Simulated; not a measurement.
```xyz
6
Lattice="3.7091 0.0000 0.0000 0.0000 3.7091 0.0000 0.0000 0.0000 5.1721" Properties=species:S:1:pos:R:3 pbc="T T T"
Zr    0.0000    0.0000    0.0000
Zr    1.8545    1.8545    2.5860
O     0.0000    1.8545    1.5940
O     0.0000    1.8545    4.1800
O     1.8545    0.0000    3.5781
O     1.8545    0.0000    0.9921
```

Space group P4₂/nmc; a cell that goes back to a database of computed crystals (as listed there, or changed since), not necessarily the ambient phase; started from the database structure prototype, which need not be the ambient phase; changed on purpose from its base cell (epitaxial xy strain +3.0%); computed pressure about −13 GPa in this cell.

Theory: DFT, HSE06, plane waves, PAW.

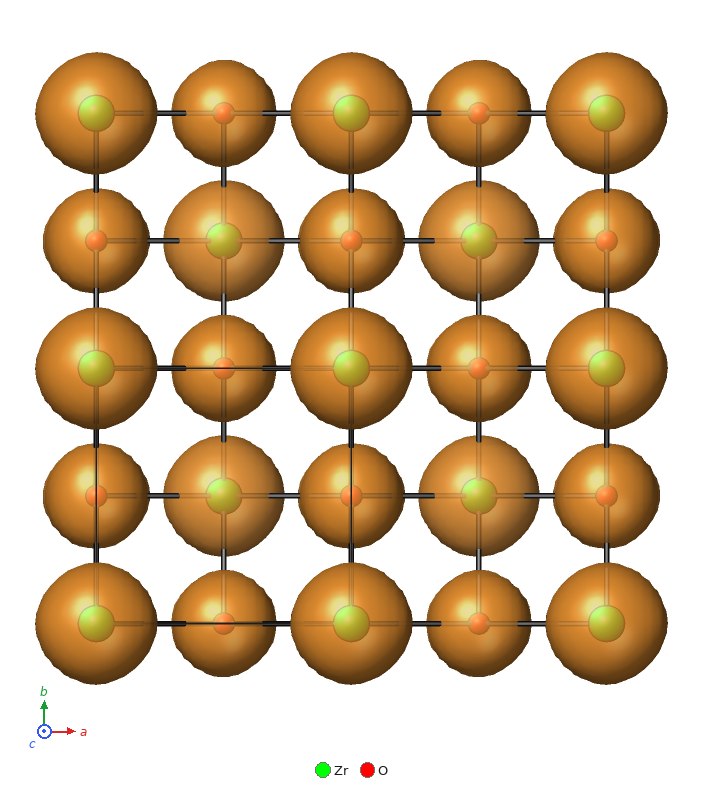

ZrO$_{2}$. Isosurface of the valence charge density (pseudo) at 1 e/Å³ (orange), seen along the c axis. Sticks mark near contacts.

### How is the density connected at this value?

At this value the density breaks into separate islands; it holds about 65 % of the electrons treated as valence (semicore included). It bridges none of the near contacts. It is pinched off along the shortest Zr–O (2.10 Å) contacts. On the grid the lowest density along these lines, outside the cores, is 0.67 e/Å³ (Zr–O, 2.10 Å).

The HSE06 single point behind this (6 atoms in its input) took 18 s (wall time) on one NVIDIA H100 GPU, with 2 threads of AMD EPYC 7R13 (Zen 3). The host was shared, so the time is rough. The program was a development build.
